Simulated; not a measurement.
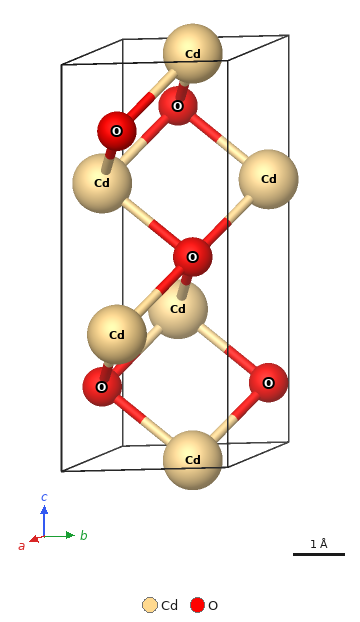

The structure as given in the input (ball-and-stick view of the cell of the calculation, seen slightly off an axis). Near neighbours in the crystal (not all of them lie inside the picture): Cd has 6 O at 2.36 Å; O has 6 Cd at 2.36 Å.

**Run report: CdO, geometry relaxation (part 1 of 2)**

System: CdO (6 atoms in the cell).
Method: DFT, PBE, dispersion d3bj, plane waves, PAW.

The structure was made by swapping elements on the sites of another compound; it need not be a known phase. The run did not end well.

Input file
```yaml
crystal:
  lattice:
    - [3.3429314565, 0.0, 0.0]
    - [-1.6714657282, 2.8950635645, 0.0]
    - [0.0, 0.0, 8.1840705338]
  atoms:
    - { symbol: Cd, position: [0.666693022, 0.666693022, 0.0] }
    - { symbol: Cd, position: [0.333306978, 0.0, 0.6666666667] }
    - { symbol: Cd, position: [0.0, 0.333306978, 0.3333333333] }
    - { symbol: O, position: [0.6667179963, 0.6667179963, 0.5] }
    - { symbol: O, position: [0.3332820037, 0.0, 0.1666666667] }
    - { symbol: O, position: [0.0, 0.3332820037, 0.8333333333] }
basis:
  ecutwfc: "250 eV"
kpoints:
  mp_grid: { grid: [12, 12, 6] }
hamiltonian:
  xc: pbe
  dispersion: d3bj
scf:
  occupations: { method: gaussian, width: 0.1 }
output:
  forces: true
  eigenvalues: true
  stress: true
relax:
  adjacent_minimum: "off"
  f_tol: 0.01
  max_steps: 60
  cell: { stress_tol: 0.1 }
```

Hardware: 1 thread of AMD EPYC (Zen 3), 189 GiB of memory available, shared host.

Run as:
```bash
dft run input.yaml --threads 1 --pin off --max-ram 2560MiB --backend cpu --events-out ev --progress --plain --runs-dir out
```

Output
```
Warning: basis.ecutwfc = 250 eV is below the records' recommended 420 eV, and the density's cutoff is lower with it unless basis.ecutrho_ratio is high enough to keep the records' density cutoff: compare with a run at a higher cutoff
The last accepted step is kept in [file] (removed where the run ends without a failure and the disk answers)
Engine: dft, x86_64-unknown-linux-gnu
Pseudopotentials: kind: paw
Pseudopotential: Cd, paw, valence charge 20, recommended cutoff 420 eV (normal), Cd.paw
Pseudopotential: O, paw, valence charge 6, recommended cutoff 420 eV (normal), O.paw
Functional definition: PBE
  parameter kappa = 0.804
  parameter beta = 0.06672455060314922
  exchange = pbe_x(kappa = kappa, mu = beta*pi^2/3)
  correlation = pbe_c(beta = beta)
Crystal: 6 atoms, lattice volume = 79.205 Å³
Basis set: ecut = 250 eV, 723 PW (Γ), exchange–correlation on 36×36×90 points (8 copies of the dense FFT grid, shifted against one another)
Bands: 47, of which v1, the nominal top of the filled ones, is band 39 counted from 1 (38 counted from 0)
Symmetry: 6 space group operations
Space group: P3221 (ITA 154), of the structure as read, at distance tolerance 4.3e-5 Å
k-points: 100 of 864 (time reversal used)
Non-local potential: Cd, projectors of the file, l = 0: 3, l = 1: 2, l = 2: 2, l = 3: 1
Non-local potential: O, projectors of the file, l = 0: 2, l = 1: 2, l = 2: 1
PAW form: soft (Blöchl's): semilocal exchange-correlation on the pseudo side does not see the compensation charge
PAW one-centre angular grid: Cd, 590 points (default); XC on 64 Gauss nodes
PAW one-centre angular grid: O, 110 points (default); XC on 64 Gauss nodes
Initial density: superposition of atomic densities (neutral atoms: chi_scale 0, normalization atom), corrected by the library's trained network
Initial wavefunctions: pseudopotential atomic-orbital guess
Functional: x = pbe(κ = 0.804, μ = 0.2195149727645171), c = pbe(β = 0.06672455060314922)
SCF iter   1: F=—  HF=-26456.246008 eV  |F-HF|=—  |Δ(HF+E_count)|=         —  Δρ=5.77e-2  dr2=9.57e-1  ethr=1.77e-3  ⟨swp⟩=4.7  Hψ=14438  notcnv=0  defer=27
preconditioner: auto → Resta (q_TF=auto, 2.721 Å⁻¹)  ε∞=6.0  [insulator: Δε(μ)=0.117 eV  Ē_g=13.654 eV  σ=0.100 eV  W_gap=0.57  n_scr=36 (ndim 8)  ℏωp=30.7 eV  f_vac=0.001  D(μ)=0.40/eV (n_scr^D=2)  ε∞_Penn≈6.0]
SCF iter   2: F=—  HF=-26455.940870 eV  |F-HF|=—  |Δ(HF+E_count)|=   3.05e-1  Δρ=2.35e-2  dr2=1.36e-1  ethr=1.23e-3  ⟨swp⟩=2.1  Hψ=8245  notcnv=0  defer=266
SCF iter   3: F=—  HF=-26455.924939 eV  |F-HF|=—  |Δ(HF+E_count)|=   1.59e-2  Δρ=4.43e-3  dr2=5.90e-3  ethr=1.74e-4  ⟨swp⟩=2.0  Hψ=7666  notcnv=0  defer=266
SCF iter   4: F=—  HF=-26455.925711 eV  |F-HF|=—  |Δ(HF+E_count)|=   7.72e-4  Δρ=1.03e-3  dr2=4.93e-4  ethr=7.56e-6  ⟨swp⟩=2.0  Hψ=6306  notcnv=0  defer=266
SCF iter   5: F=—  HF=-26455.925646 eV  |F-HF|=—  |Δ(HF+E_count)|=   6.52e-5  Δρ=1.08e-4  dr2=3.96e-6  ethr=6.32e-7  ⟨swp⟩=2.1  Hψ=6836  notcnv=0  defer=266
SCF iter   6: F=—  HF=-26455.925524 eV  |F-HF|=—  |Δ(HF+E_count)|=   1.22e-4  Δρ=1.38e-5  dr2=1.26e-7  ethr=5.08e-9  ⟨swp⟩=2.7  Hψ=9275  notcnv=0  defer=266
SCF iter   7: F=-26455.925524 eV  HF=-26455.925524 eV  |F-HF|=6.70e-9  |Δ(HF+E_count)|=   1.55e-7  Δρ=2.83e-6  dr2=4.83e-9  ethr=1.28e-10  ⟨swp⟩=7.0  Hψ=14607  notcnv=0
SCF 1 converged in 7 iterations: F = -26455.925524 eV  dr2 = 4.83e-9
  greatest PAW one-centre occupation: 1.021 electrons in one spin orbital (limit 2), on the Cd atom at site 2 (counted from 0), in its partial waves of l = 2
relax step   1: F+E_penalty+E_count = -26455.92552436 eV  Δ(F+E_penalty+E_count) = +0.000e0 eV  max|allowed force component| = 3.976e-4 eV/Å  Δτ_max = 0.0000 Å  P = -2.233 GPa  Ω = 79.205 Å³  (7 SCF iters, dr2 threshold 1.00e-7 eV, accepted)
Crystal: 6 atoms, lattice volume = 77.573 Å³
Initial density: handed on by an earlier stage of this run
Initial wavefunctions: those handed on with the density
iter 1 solved again at ethr=1.24e-5 eV; its pass at ethr=3.10e-3 eV (dr2=9.70e-3 eV) is discarded
SCF iter   1: F=—  HF=-26457.095544 eV  |F-HF|=—  |Δ(HF+E_count)|=         —  Δρ=5.02e-3  dr2=1.05e-2  ethr=1.24e-5  ⟨swp⟩=1.2  Hψ=18007  notcnv=0
preconditioner: auto → Resta (q_TF=auto, 2.731 Å⁻¹)  ε∞=5.9  [insulator: Δε(μ)=0.315 eV  Ē_g=13.959 eV  σ=0.100 eV  W_gap=0.79  n_scr=36 (ndim 8)  ℏωp=31.0 eV  f_vac=0.000  D(μ)=0.21/eV (n_scr^D=0)  ε∞_Penn≈5.9]
SCF iter   2: F=—  HF=-26457.091375 eV  |F-HF|=—  |Δ(HF+E_count)|=   4.17e-3  Δρ=1.80e-3  dr2=1.34e-3  ethr=1.24e-5  ⟨swp⟩=2.6  Hψ=8304  notcnv=0
SCF iter   3: F=—  HF=-26457.091105 eV  |F-HF|=—  |Δ(HF+E_count)|=   2.70e-4  Δρ=3.97e-4  dr2=7.87e-5  ethr=1.72e-6  ⟨swp⟩=2.0  Hψ=7402  notcnv=0
SCF iter   4: F=—  HF=-26457.091009 eV  |F-HF|=—  |Δ(HF+E_count)|=   9.60e-5  Δρ=8.47e-5  dr2=4.40e-6  ethr=1.01e-7  ⟨swp⟩=2.0  Hψ=7384  notcnv=0
iter 5 did not close the SCF: its close was put off for the readings that it lacked (scf_convergence_deferred on its scf_iter line)
SCF iter   5: F=-26457.091013 eV  HF=-26457.091013 eV  |F-HF|=3.32e-8  |Δ(HF+E_count)|=   4.26e-6  Δρ=1.75e-5  dr2=2.33e-7  ethr=5.64e-9  ⟨swp⟩=2.0  Hψ=6959  notcnv=0
SCF iter   6: F=-26457.091013 eV  HF=-26457.091013 eV  |F-HF|=1.06e-9  |Δ(HF+E_count)|=   1.15e-7  Δρ=2.01e-6  dr2=1.62e-9  ethr=2.99e-10  ⟨swp⟩=1.0  Hψ=12516  notcnv=0
SCF 2 converged in 6 iterations: F = -26457.091013 eV  dr2 = 1.62e-9
  greatest PAW one-centre occupation: 1.017 electrons in one spin orbital (limit 2), on the Cd atom at site 1 (counted from 0), in its partial waves of l = 2
relax step   2: F+E_penalty+E_count = -26457.09101325 eV  Δ(F+E_penalty+E_count) = -1.165e0 eV  max|allowed force component| = 3.889e-4 eV/Å  Δτ_max = 0.0000 Å  P = +13.257 GPa  Ω = 77.573 Å³  energy of the carried Pulay correction = +1.222e0 eV  (6 SCF iters, dr2 threshold 6.00e-7 eV, rejected (line search))
Crystal: 6 atoms, lattice volume = 78.964 Å³
iter 1 solved again at ethr=9.84e-6 eV; its pass at ethr=3.10e-3 eV (dr2=7.67e-3 eV) is discarded
SCF iter   1: F=—  HF=-26456.109477 eV  |F-HF|=—  |Δ(HF+E_count)|=         —  Δρ=4.29e-3  dr2=7.86e-3  ethr=9.84e-6  ⟨swp⟩=1.1  Hψ=17918  notcnv=0
preconditioner: auto → Resta (q_TF=auto, 2.723 Å⁻¹)  ε∞=6.0  [insulator: Δε(μ)=0.298 eV  Ē_g=13.802 eV  σ=0.100 eV  W_gap=0.92  n_scr=36 (ndim 8)  ℏωp=30.7 eV  f_vac=0.003  D(μ)=0.23/eV (n_scr^D=0)  ε∞_Penn≈6.0]
SCF iter   2: F=—  HF=-26456.106397 eV  |F-HF|=—  |Δ(HF+E_count)|=   3.08e-3  Δρ=1.55e-3  dr2=1.03e-3  ethr=9.84e-6  ⟨swp⟩=2.8  Hψ=9371  notcnv=0
SCF iter   3: F=—  HF=-26456.106197 eV  |F-HF|=—  |Δ(HF+E_count)|=   2.00e-4  Δρ=3.36e-4  dr2=5.86e-5  ethr=1.32e-6  ⟨swp⟩=2.0  Hψ=7402  notcnv=0
SCF iter   4: F=—  HF=-26456.106093 eV  |F-HF|=—  |Δ(HF+E_count)|=   1.03e-4  Δρ=7.36e-5  dr2=3.57e-6  ethr=7.52e-8  ⟨swp⟩=2.0  Hψ=7402  notcnv=0
SCF iter   5: F=—  HF=-26456.106121 eV  |F-HF|=—  |Δ(HF+E_count)|=   2.74e-5  Δρ=1.36e-5  dr2=1.40e-7  ethr=4.58e-9  ⟨swp⟩=2.0  Hψ=6987  notcnv=0
SCF iter   6: F=—  HF=-26456.106121 eV  |F-HF|=—  |Δ(HF+E_count)|=   9.91e-8  Δρ=1.54e-6  dr2=1.10e-9  ethr=1.80e-10  ⟨swp⟩=2.0  Hψ=7402  notcnv=0
SCF iter   7: F=-26456.106121 eV  HF=-26456.106121 eV  |F-HF|=1.31e-10  |Δ(HF+E_count)|=   2.10e-9  Δρ=3.81e-7  dr2=6.07e-11  ethr=1.00e-12  ⟨swp⟩=4.0  Hψ=13432  notcnv=0
SCF 3 converged in 7 iterations: F = -26456.106121 eV  dr2 = 6.07e-11
  greatest PAW one-centre occupation: 1.020 electrons in one spin orbital (limit 2), on the Cd atom at site 0 (counted from 0), in its partial waves of l = 2
relax step   3: F+E_penalty+E_count = -26456.10612084 eV  Δ(F+E_penalty+E_count) = -1.806e-1 eV  max|allowed force component| = 3.882e-4 eV/Å  Δτ_max = 0.0000 Å  P = +0.056 GPa  Ω = 78.964 Å³  energy of the carried Pulay correction = +1.790e-1 eV  (7 SCF iters, accepted)
Crystal: 6 atoms, lattice volume = 78.970 Å³
iter 1 solved again at ethr=1.19e-9 eV; its pass at ethr=3.10e-3 eV (dr2=9.27e-7 eV) is discarded
SCF iter   1: F=—  HF=-26456.101741 eV  |F-HF|=—  |Δ(HF+E_count)|=         —  Δρ=4.49e-5  dr2=4.12e-7  ethr=1.19e-9  ⟨swp⟩=2.0  Hψ=18190  notcnv=0
preconditioner: auto → Resta (q_TF=auto, 2.723 Å⁻¹)  ε∞=5.9  [insulator: Δε(μ)=0.317 eV  Ē_g=13.824 eV  σ=0.100 eV  W_gap=0.92  n_scr=36 (ndim 8)  ℏωp=30.7 eV  f_vac=0.001  D(μ)=0.22/eV (n_scr^D=0)  ε∞_Penn≈5.9]
SCF iter   2: F=—  HF=-26456.101605 eV  |F-HF|=—  |Δ(HF+E_count)|=   1.36e-4  Δρ=2.37e-5  dr2=1.37e-7  ethr=3.57e-10  ⟨swp⟩=2.1  Hψ=16443  notcnv=0
iter 3 did not close the SCF: its close was put off for the readings that it lacked (scf_convergence_deferred on its scf_iter line)
SCF iter   3: F=-26456.101605 eV  HF=-26456.101605 eV  |F-HF|=2.03e-9  |Δ(HF+E_count)|=   1.06e-7  Δρ=3.53e-6  dr2=8.94e-9  ethr=1.75e-10  ⟨swp⟩=2.2  Hψ=7117  notcnv=0
iter 4 did not close the SCF: its close was put off for the readings that it lacked (scf_convergence_deferred on its scf_iter line)
SCF iter   4: F=-26456.101605 eV  HF=-26456.101605 eV  |F-HF|=8.00e-11  |Δ(HF+E_count)|=   2.55e-9  Δρ=1.07e-6  dr2=9.96e-10  ethr=1.15e-11  ⟨swp⟩=2.4  Hψ=7406  notcnv=0
iter 5 did not close the SCF: its close was put off for the readings that it lacked (scf_convergence_deferred on its scf_iter line)
SCF iter   5: F=-26456.101605 eV  HF=-26456.101605 eV  |F-HF|=1.82e-11  |Δ(HF+E_count)|=  2.07e-10  Δρ=3.38e-7  dr2=5.69e-11  ethr=1.28e-12  ⟨swp⟩=2.2  Hψ=7196  notcnv=0
SCF iter   6: F=-26456.101605 eV  HF=-26456.101605 eV  |F-HF|=3.64e-12  |Δ(HF+E_count)|=    0.00e0  Δρ=6.84e-8  dr2=1.75e-12  ethr=1.00e-12  ⟨swp⟩=1.0  Hψ=9800  notcnv=0
SCF 4 converged in 6 iterations: F = -26456.101605 eV  dr2 = 1.75e-12
  greatest PAW one-centre occupation: 1.020 electrons in one spin orbital (limit 2), on the Cd atom at site 1 (counted from 0), in its partial waves of l = 2
relax step   4: F+E_penalty+E_count = -26456.10160537 eV  Δ(F+E_penalty+E_count) = +4.515e-3 eV  max|allowed force component| = 3.766e-4 eV/Å  Δτ_max = 0.0000 Å  P = -0.001 GPa  Ω = 78.970 Å³  energy of the carried Pulay correction = +1.744e-1 eV  (6 SCF iters, dr2 threshold 2.79e-7 eV, accepted)
Initial wavefunctions: pseudopotential atomic-orbital guess (no wavefunctions were taken with the density)
iter 1 solved again at ethr=1.65e-7 eV; its pass at ethr=3.10e-3 eV (dr2=1.29e-4 eV) is discarded
SCF iter   1: F=—  HF=-26455.946157 eV  |F-HF|=—  |Δ(HF+E_count)|=         —  Δρ=6.73e-4  dr2=1.52e-4  ethr=1.65e-7  ⟨swp⟩=3.0  Hψ=25479  notcnv=0
preconditioner: auto → Resta (q_TF=auto, 2.723 Å⁻¹)  ε∞=5.9  [insulator: Δε(μ)=0.333 eV  Ē_g=13.823 eV  σ=0.100 eV  W_gap=0.92  n_scr=36 (ndim 8)  ℏωp=30.7 eV  f_vac=0.001  D(μ)=0.23/eV (n_scr^D=0)  ε∞_Penn≈5.9]
SCF iter   2: F=—  HF=-26455.946103 eV  |F-HF|=—  |Δ(HF+E_count)|=   5.40e-5  Δρ=2.44e-4  dr2=1.77e-5  ethr=1.65e-7  ⟨swp⟩=2.5  Hψ=8460  notcnv=0
SCF iter   3: F=—  HF=-26455.945953 eV  |F-HF|=—  |Δ(HF+E_count)|=   1.51e-4  Δρ=4.78e-5  dr2=9.63e-7  ethr=2.26e-8  ⟨swp⟩=2.0  Hψ=7402  notcnv=0
SCF iter   4: F=—  HF=-26455.945973 eV  |F-HF|=—  |Δ(HF+E_count)|=   2.08e-5  Δρ=1.06e-5  dr2=6.15e-8  ethr=1.23e-9  ⟨swp⟩=2.0  Hψ=6271  notcnv=0
SCF iter   5: F=—  HF=-26455.945973 eV  |F-HF|=—  |Δ(HF+E_count)|=   1.19e-8  Δρ=1.43e-6  dr2=7.40e-10  ethr=7.88e-11  ⟨swp⟩=2.0  Hψ=7092  notcnv=0
SCF iter   6: F=-26455.945973 eV  HF=-26455.945973 eV  |F-HF|=3.64e-11  |Δ(HF+E_count)|=  3.42e-10  Δρ=2.28e-7  dr2=3.77e-11  ethr=1.00e-12  ⟨swp⟩=3.0  Hψ=12921  notcnv=0
SCF 5 converged in 6 iterations: F = -26455.945973 eV  dr2 = 3.77e-11
  greatest PAW one-centre occupation: 1.021 electrons in one spin orbital (limit 2), on the Cd atom at site 0 (counted from 0), in its partial waves of l = 2
relax step   5: F+E_penalty+E_count = -26455.94597339 eV  Δ(F+E_penalty+E_count) = +1.556e-1 eV  max|allowed force component| = 3.744e-4 eV/Å  Δτ_max = 0.0000 Å  P = -1.896 GPa  Ω = 78.970 Å³  stress off target by 1.92e0 GPa  SCF on the basis re-selected at this cell (its energy is not comparable with the rows above)  (6 SCF iters)
basis re-selected at this cell: Δ(F+E_penalty+E_count) = +1.556e-1 eV, ΔP = -1.895 GPa vs the last step (what re-selecting the basis moved, of the pressure what is left beyond the Pulay correction that the steps carried, after the strain that the cell walked since its last selection, with what the two solves' SCF thresholds leave and, on support functions, any second-order correction that the steps lacked; it is no measure of the basis error at this ecutwfc). This SCF's stress stands 1.92e0 GPa from its target on what of the cell is left free (relax.cell.stress_tol is 1.00e-1 GPa) and its largest allowed force component is 3.74e-4 eV/Å (relax.f_tol is 1.00e-2 eV/Å): not within both, so this SCF does not close the relaxation
Crystal: 6 atoms, lattice volume = 78.768 Å³
iter 1 solved again at ethr=2.62e-7 eV; its pass at ethr=3.10e-3 eV (dr2=2.04e-4 eV) is discarded
SCF iter   1: F=—  HF=-26456.097524 eV  |F-HF|=—  |Δ(HF+E_count)|=         —  Δρ=6.31e-4  dr2=1.69e-4  ethr=2.62e-7  ⟨swp⟩=2.2  Hψ=15322  notcnv=0
preconditioner: auto → Resta (q_TF=auto, 2.724 Å⁻¹)  ε∞=5.9  [insulator: Δε(μ)=0.332 eV  Ē_g=13.844 eV  σ=0.100 eV  W_gap=0.91  n_scr=36 (ndim 8)  ℏωp=30.7 eV  f_vac=0.001  D(μ)=0.22/eV (n_scr^D=0)  ε∞_Penn≈5.9]
SCF iter   2: F=—  HF=-26456.097315 eV  |F-HF|=—  |Δ(HF+E_count)|=   2.08e-4  Δρ=2.26e-4  dr2=2.13e-5  ethr=2.16e-7  ⟨swp⟩=3.0  Hψ=10022  notcnv=0
SCF iter   3: F=—  HF=-26456.097311 eV  |F-HF|=—  |Δ(HF+E_count)|=   4.09e-6  Δρ=4.98e-5  dr2=1.25e-6  ethr=2.74e-8  ⟨swp⟩=2.0  Hψ=7402  notcnv=0
iter 4 did not close the SCF: its close was put off for the readings that it lacked (scf_convergence_deferred on its scf_iter line)
SCF iter   4: F=-26456.097312 eV  HF=-26456.097312 eV  |F-HF|=6.45e-8  |Δ(HF+E_count)|=   5.30e-7  Δρ=1.07e-5  dr2=7.41e-8  ethr=1.60e-9  ⟨swp⟩=2.0  Hψ=7378  notcnv=0
iter 5 did not close the SCF: its close was put off for the readings that it lacked (scf_convergence_deferred on its scf_iter line)
SCF iter   5: F=-26456.097312 eV  HF=-26456.097312 eV  |F-HF|=1.16e-9  |Δ(HF+E_count)|=   7.23e-8  Δρ=2.11e-6  dr2=3.45e-9  ethr=9.50e-11  ⟨swp⟩=2.0  Hψ=6998  notcnv=0
SCF iter   6: F=-26456.097312 eV  HF=-26456.097312 eV  |F-HF|=2.18e-11  |Δ(HF+E_count)|=   2.23e-9  Δρ=1.85e-7  dr2=1.23e-11  ethr=4.43e-12  ⟨swp⟩=1.0  Hψ=12512  notcnv=0
SCF 6 converged in 6 iterations: F = -26456.097312 eV  dr2 = 1.23e-11
relax step   6: F+E_penalty+E_count = -26456.09731199 eV  Δ(F+E_penalty+E_count) = -1.513e-1 eV  max|allowed force component| = 3.713e-4 eV/Å  Δτ_max = 0.0000 Å  P = -0.781 GPa  Ω = 78.768 Å³  energy of the carried Pulay correction = +1.496e-1 eV  (6 SCF iters, dr2 threshold 6.00e-7 eV, accepted)
Crystal: 6 atoms, lattice volume = 78.627 Å³
iter 1 solved again at ethr=1.27e-7 eV; its pass at ethr=3.10e-3 eV (dr2=9.94e-5 eV) is discarded
SCF iter   1: F=—  HF=-26456.201810 eV  |F-HF|=—  |Δ(HF+E_count)|=         —  Δρ=4.39e-4  dr2=8.19e-5  ethr=1.27e-7  ⟨swp⟩=2.1  Hψ=15253  notcnv=0
preconditioner: auto → Resta (q_TF=auto, 2.725 Å⁻¹)  ε∞=5.9  [insulator: Δε(μ)=0.332 eV  Ē_g=13.854 eV  σ=0.100 eV  W_gap=0.90  n_scr=36 (ndim 8)  ℏωp=30.8 eV  f_vac=0.001  D(μ)=0.22/eV (n_scr^D=0)  ε∞_Penn≈5.9]
SCF iter   2: F=—  HF=-26456.201634 eV  |F-HF|=—  |Δ(HF+E_count)|=   1.76e-4  Δρ=1.57e-4  dr2=1.04e-5  ethr=1.05e-7  ⟨swp⟩=3.0  Hψ=10009  notcnv=0
SCF iter   3: F=—  HF=-26456.201632 eV  |F-HF|=—  |Δ(HF+E_count)|=   1.98e-6  Δρ=3.47e-5  dr2=6.05e-7  ethr=1.33e-8  ⟨swp⟩=2.0  Hψ=7402  notcnv=0
iter 4 did not close the SCF: its close was put off for the readings that it lacked (scf_convergence_deferred on its scf_iter line)
SCF iter   4: F=-26456.201633 eV  HF=-26456.201633 eV  |F-HF|=3.18e-8  |Δ(HF+E_count)|=   2.57e-7  Δρ=7.57e-6  dr2=3.65e-8  ethr=7.76e-10  ⟨swp⟩=2.0  Hψ=7382  notcnv=0
iter 5 did not close the SCF: its close was put off for the readings that it lacked (scf_convergence_deferred on its scf_iter line)
SCF iter   5: F=-26456.201633 eV  HF=-26456.201633 eV  |F-HF|=5.60e-10  |Δ(HF+E_count)|=   3.60e-8  Δρ=1.50e-6  dr2=1.74e-9  ethr=4.68e-11  ⟨swp⟩=2.0  Hψ=7002  notcnv=0
SCF iter   6: F=-26456.201633 eV  HF=-26456.201633 eV  |F-HF|=1.46e-11  |Δ(HF+E_count)|=   1.09e-9  Δρ=1.30e-7  dr2=5.91e-12  ethr=2.23e-12  ⟨swp⟩=1.0  Hψ=12512  notcnv=0
SCF 7 converged in 6 iterations: F = -26456.201633 eV  dr2 = 5.91e-12
  greatest PAW one-centre occupation: 1.020 electrons in one spin orbital (limit 2), on the Cd atom at site 2 (counted from 0), in its partial waves of l = 2
relax step   7: F+E_penalty+E_count = -26456.20163261 eV  Δ(F+E_penalty+E_count) = -1.043e-1 eV  max|allowed force component| = 3.621e-4 eV/Å  Δτ_max = 0.0000 Å  P = -0.005 GPa  Ω = 78.627 Å³  energy of the carried Pulay correction = +2.536e-1 eV  (6 SCF iters, dr2 threshold 6.00e-7 eV, accepted)
iter 1 solved again at ethr=4.87e-7 eV; its pass at ethr=3.10e-3 eV (dr2=3.80e-4 eV) is discarded
```

The run behind this (6 atoms in its input) was stopped at its time limit after 6.7 min of wall time on one thread of AMD EPYC (Zen 3). The machine was shared with other jobs. The program was a development build.
